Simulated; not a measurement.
**Run report: HfSiO4, single-point calculation (part 1 of 2)**

System: HfSiO4 (48 atoms in the cell).
Method: DFT PBE, scalar-relativistic, plane waves, PAW, no spin polarisation.

The structure derives from an entry of the Crystallography Open Database. It belongs to a series of runs on one base structure; here: the perfect crystal in a cell of 48 atoms.

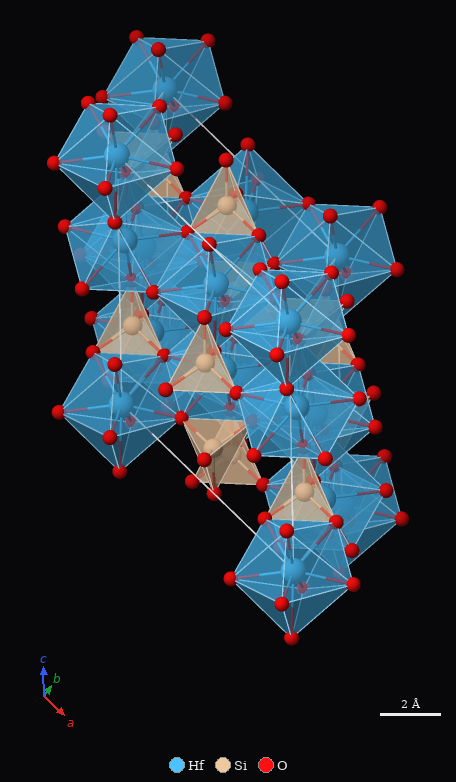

The structure as given in the input (polyhedral view of the cell of the calculation, seen slightly off an axis; polyhedra are completed across the faces of the cell). An atom can appear more than once, as a periodic image.

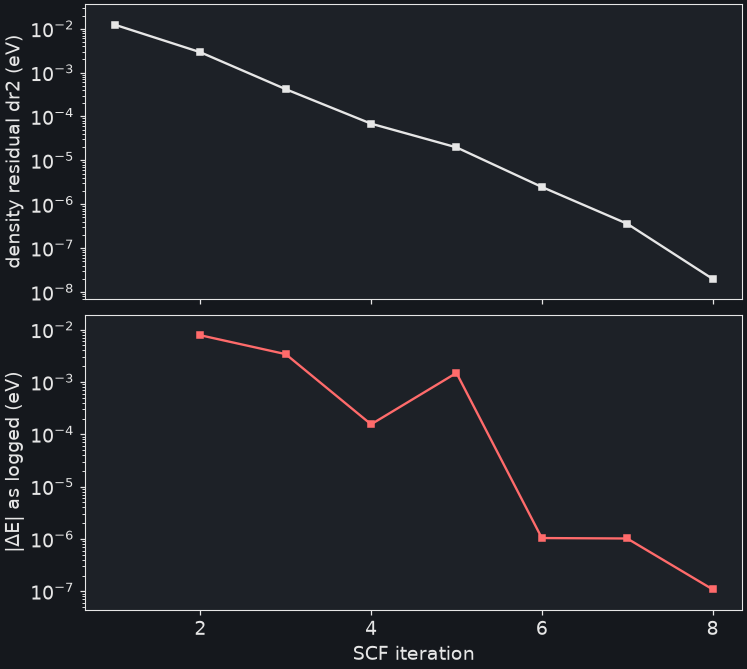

Convergence of the self-consistent field: density residual dr2 and size of the energy change against the SCF iteration. The residual falls at every step.

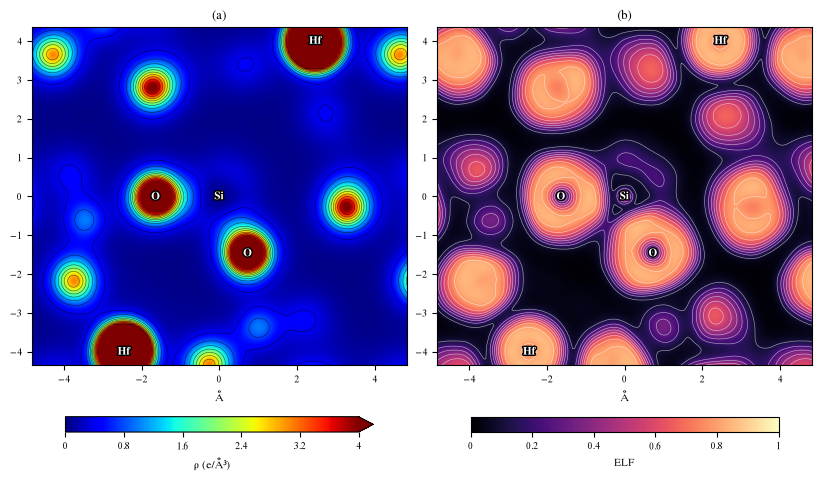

(a) valence electron density; (b) electron localisation function on the (010) plane of the calculation cell. Atoms in the plane: Hf, Si and O. Si–O (1.64 Å): ρ is about 1.2 e/Å³ halfway; the ELF peaks at about 0.85 between the atoms (a polar covalent bond). Away from the nuclei the density in this plane falls to 0.03 e/Å³ at its lowest. The strong features right at Hf lie inside the PAW spheres (semicore, d or f shells) and say nothing about bonding. The fields are those of the smooth PAW valence density.

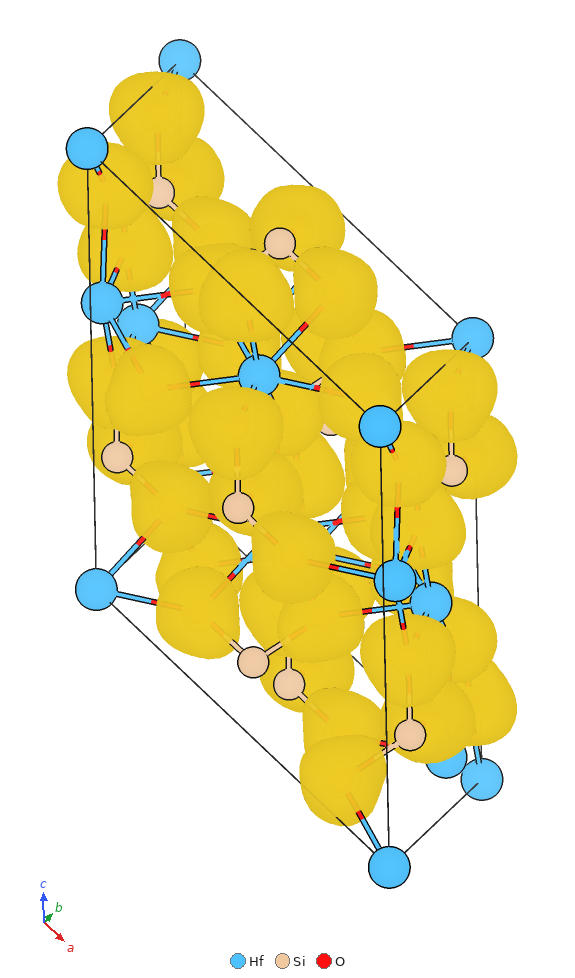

Isosurface of the electron localisation function at 0.7 (yellow), seen slightly off an axis. Only the valence region is drawn (cores and ρ < 0.01 e/Å³ removed). Sticks mark near contacts. The outline is the calculation cell. Values along some short contacts: Si–O (1.64 Å): the ELF peaks at about 0.85 between the atoms (a polar covalent bond). Hf–O (2.14 Å): the ELF peaks at about 0.85 in the valence shell of O, 0.6 Å from its nucleus, and drops to about 0.15 between the two atoms.

These pictures come from the run below.

Input file:
```yaml
crystal:
  lattice:
    - [0.0, 6.6454904175, -6.014447552]
    - [-6.6454904175, 0.0, 6.014447552]
    - [6.6454904175, 0.0, 6.014447552]
  atoms:
    - { symbol: Hf, position: [0.5, 0.375, 0.375] }
    - { symbol: Hf, position: [0.0, 0.125, 0.625] }
    - { symbol: Hf, position: [0.5, 0.875, 0.875] }
    - { symbol: Hf, position: [0.0, 0.625, 0.125] }
    - { symbol: Hf, position: [0.5, 0.25, 0.75] }
    - { symbol: Hf, position: [0.0, 0.0, 0.0] }
    - { symbol: Hf, position: [0.5, 0.75, 0.25] }
    - { symbol: Hf, position: [0.0, 0.5, 0.5] }
    - { symbol: Si, position: [1.0, 0.875, 0.375] }
    - { symbol: Si, position: [0.5, 0.625, 0.625] }
    - { symbol: Si, position: [1.0, 0.375, 0.875] }
    - { symbol: Si, position: [0.5, 0.125, 0.125] }
    - { symbol: Si, position: [0.5, 0.0, 0.5] }
    - { symbol: Si, position: [0.0, 0.75, 0.75] }
    - { symbol: Si, position: [0.5, 0.5, 0.0] }
    - { symbol: Si, position: [0.0, 0.25, 0.25] }
    - { symbol: O, position: [0.3158051757, 0.8173684738, 0.3173684738] }
    - { symbol: O, position: [0.8158051757, 0.5673684738, 0.5673684738] }
    - { symbol: O, position: [0.3158051757, 0.3173684738, 0.8173684738] }
    - { symbol: O, position: [0.8158051757, 0.0673684738, 0.0673684738] }
    - { symbol: O, position: [0.0, 0.6923684738, 0.3765632981] }
    - { symbol: O, position: [0.5, 0.4423684738, 0.6265632981] }
    - { symbol: O, position: [0.0, 0.1923684738, 0.8765632981] }
    - { symbol: O, position: [0.5, 0.9423684738, 0.1265632981] }
    - { symbol: O, position: [0.1841948243, 0.2515632981, 0.2515632981] }
    - { symbol: O, position: [0.6841948243, 0.0015632981, 0.5015632981] }
    - { symbol: O, position: [0.1841948243, 0.7515632981, 0.7515632981] }
    - { symbol: O, position: [0.6841948243, 0.5015632981, 0.0015632981] }
    - { symbol: O, position: [0.0, 0.8765632981, 0.1923684738] }
    - { symbol: O, position: [0.5, 0.6265632981, 0.4423684738] }
    - { symbol: O, position: [1.0, 0.3765632981, 0.6923684738] }
    - { symbol: O, position: [0.5, 0.1265632981, 0.9423684738] }
    - { symbol: O, position: [0.1841948243, 0.0576315262, 0.5576315262] }
    - { symbol: O, position: [0.6841948243, 0.8076315262, 0.8076315262] }
    - { symbol: O, position: [0.1841948243, 0.5576315262, 0.0576315262] }
    - { symbol: O, position: [0.6841948243, 0.3076315262, 0.3076315262] }
    - { symbol: O, position: [1.0, 0.2484367019, 0.4326315262] }
    - { symbol: O, position: [0.5, 0.9984367019, 0.6826315262] }
    - { symbol: O, position: [1.0, 0.7484367019, 0.9326315262] }
    - { symbol: O, position: [0.5, 0.4984367019, 0.1826315262] }
    - { symbol: O, position: [0.8158051757, 0.8734367019, 0.3734367019] }
    - { symbol: O, position: [0.3158051757, 0.6234367019, 0.6234367019] }
    - { symbol: O, position: [0.8158051757, 0.3734367019, 0.8734367019] }
    - { symbol: O, position: [0.3158051757, 0.1234367019, 0.1234367019] }
    - { symbol: O, position: [0.5, 0.1826315262, 0.4984367019] }
    - { symbol: O, position: [0.0, 0.9326315262, 0.7484367019] }
    - { symbol: O, position: [0.5, 0.6826315262, 0.9984367019] }
    - { symbol: O, position: [0.0, 0.4326315262, 0.2484367019] }
basis:
  ecutwfc: 420
  xc_grid: 2
kpoints:
  mp_grid: { grid: [2, 2, 2], shift: [0.5, 0.5, 0.5] }
hamiltonian:
  xc: pbe
scf:
  occupations: { method: gaussian, width: 0.01 }
output:
  forces: true
  stress: true
  eigenvalues: true
  write_density: true
  write_potential: true
  elf: true
  volumetric_format: npy
```

Command:
```bash
dft run input.yaml --threads 4 --pin off --max-ram 10240MiB --backend cpu --events-out ev --progress --plain --runs-dir out
```

Log:
```
Engine: dft, x86_64-unknown-linux-gnu
Pseudopotentials: kind: paw
Pseudopotential: Hf, paw, valence charge 26, recommended cutoff 420 eV (normal), Hf.paw
Pseudopotential: Si, paw, valence charge 4, recommended cutoff 420 eV (normal), Si.paw
Pseudopotential: O, paw, valence charge 6, recommended cutoff 420 eV (normal), O.paw
Functional definition: PBE
  parameter kappa = 0.804
  parameter beta = 0.06672455060314922
  exchange = pbe_x(kappa = kappa, mu = beta*pi^2/3)
  correlation = pbe_c(beta = beta)
Crystal: 48 atoms, lattice volume = 531.227 Å³
Basis set: ecut = 420 eV, 10349 PW (Γ), exchange–correlation on 120×120×120 points (8 copies of the dense FFT grid, shifted against one another)
Bands: 264, of which v1, the nominal top of the filled ones, is band 216 counted from 1 (215 counted from 0)
Symmetry: 64 space group operations
Space group: I41/amd (ITA 141), of the structure as read, at distance tolerance 8.1e-5 Å
k-points: 3 of 8
Non-local potential: Hf, projectors of the file, l = 0: 3, l = 1: 2, l = 2: 2, l = 3: 3
Non-local potential: Si, projectors of the file, l = 0: 2, l = 1: 2, l = 2: 2
Non-local potential: O, projectors of the file, l = 0: 2, l = 1: 2, l = 2: 1
PAW form: soft (Blöchl's): semilocal exchange-correlation on the pseudo side does not see the compensation charge
PAW one-centre angular grid: Hf, 590 points (default); XC on 64 Gauss nodes
PAW one-centre angular grid: Si, 110 points (default); XC on 64 Gauss nodes
PAW one-centre angular grid: O, 110 points (default); XC on 64 Gauss nodes
Initial density: superposition of atomic densities (neutral atoms: chi_scale 0, normalization atom), corrected by the library's trained network
Initial wavefunctions: pseudopotential atomic-orbital guess
Functional: x = pbe(κ = 0.804, μ = 0.2195149727645171), c = pbe(β = 0.06672455060314922)
SCF iter   1: F=—  HF=-149086.981021 eV  |F-HF|=—  |Δ(HF+E_count)|=         —  Δρ=1.97e-3  dr2=1.23e-2  ethr=1.77e-3  ⟨swp⟩=6.0  Hψ=2877  notcnv=0  defer=63
preconditioner: auto → Resta (q_TF=auto, 2.636 Å⁻¹)  ε∞=4.5  [insulator: Δε(μ)=5.315 eV  Ē_g=17.480 eV  σ=0.010 eV  W_gap=1.00  n_scr=160 (ndim 8)  ℏωp=32.9 eV  f_vac=0.051  D(μ)=0.00/eV (n_scr^D=0)  ε∞_Penn≈4.5]
SCF iter   2: F=—  HF=-149086.988827 eV  |F-HF|=—  |Δ(HF+E_count)|=   7.81e-3  Δρ=1.08e-3  dr2=2.91e-3  ethr=2.86e-6  ⟨swp⟩=2.3  Hψ=1564  notcnv=0  defer=122
SCF iter   3: F=—  HF=-149086.992228 eV  |F-HF|=—  |Δ(HF+E_count)|=   3.40e-3  Δρ=2.56e-4  dr2=4.19e-4  ethr=6.74e-7  ⟨swp⟩=2.0  Hψ=1276  notcnv=0  defer=122
SCF iter   4: F=—  HF=-149086.992383 eV  |F-HF|=—  |Δ(HF+E_count)|=   1.55e-4  Δρ=1.04e-4  dr2=6.86e-5  ethr=9.70e-8  ⟨swp⟩=2.0  Hψ=1314  notcnv=0  defer=122
SCF iter   5: F=—  HF=-149086.990898 eV  |F-HF|=—  |Δ(HF+E_count)|=   1.49e-3  Δρ=4.80e-5  dr2=1.98e-5  ethr=1.59e-8  ⟨swp⟩=2.0  Hψ=1122  notcnv=0  defer=122
SCF iter   6: F=—  HF=-149086.990899 eV  |F-HF|=—  |Δ(HF+E_count)|=   1.04e-6  Δρ=2.22e-5  dr2=2.48e-6  ethr=4.58e-9  ⟨swp⟩=2.0  Hψ=1317  notcnv=0  defer=122
SCF iter   7: F=—  HF=-149086.990900 eV  |F-HF|=—  |Δ(HF+E_count)|=   1.02e-6  Δρ=9.14e-6  dr2=3.60e-7  ethr=5.74e-10  ⟨swp⟩=2.0  Hψ=1222  notcnv=0  defer=122
SCF iter   8: F=-149086.990900 eV  HF=-149086.990900 eV  |F-HF|=1.01e-8  |Δ(HF+E_count)|=   1.09e-7  Δρ=2.03e-6  dr2=2.00e-8  ethr=2.31e-11  ⟨swp⟩=15.7  Hψ=5773  notcnv=0
SCF 1 converged in 8 iterations: F = -149086.990900 eV  dr2 = 2.00e-8
  greatest PAW one-centre occupation: 0.999 electrons in one spin orbital (limit 2), on the Hf atom at site 7 (counted from 0), in its partial waves of l = 0
SCF converged after 8 iterations
Free energy (F): -149086.990900 eV
Harris-Foulkes:  -149086.990900 eV  (|F-HF|=1.01e-8)
Internal energy: -149086.990900 eV  (E = F + TS)
E sigma→0 (E₀):  -149086.990900 eV
Fermi energy:    12.282443 eV
--- Per-component energies (eV) ---
  E_band       = -1031.454107
  E_kinetic    = 9366.893176
  E_local      = -64481.090458  (includes V_loc(G=0)·N_el)
  E_nonlocal   = -8217.094068
  E_hartree    = 28795.302597
  E_xc         = -5212.655699
  E_vxc        = -5530.696739  (∫ρ·V_xc dr)
  E_paw        = -64584.740973  (= ΣΔE_a)
  E_vpaw       = 10239.857472  (= ΣTr[D̂ρ^β])
  E_aug_tail   = 0.079985  (compensation charges beyond the density's cutoff)
  E_ewald      = -44753.685460
  E_smearing   = -0.000000  (= −TS)
  E_closure    = -0.000000  (closes the sum)
  Σ components = -149086.990900   (vs F -149086.990900, Δ=0.00e0)
```

Timing: a run of the PBE single point behind this (48 atoms in its input) needed 13 s of wall time on 4 threads of Intel Xeon Platinum 8259CL (Skylake/Cascade Lake), with a peak memory of 2.1 GiB. The host was shared, and the program was a development build.
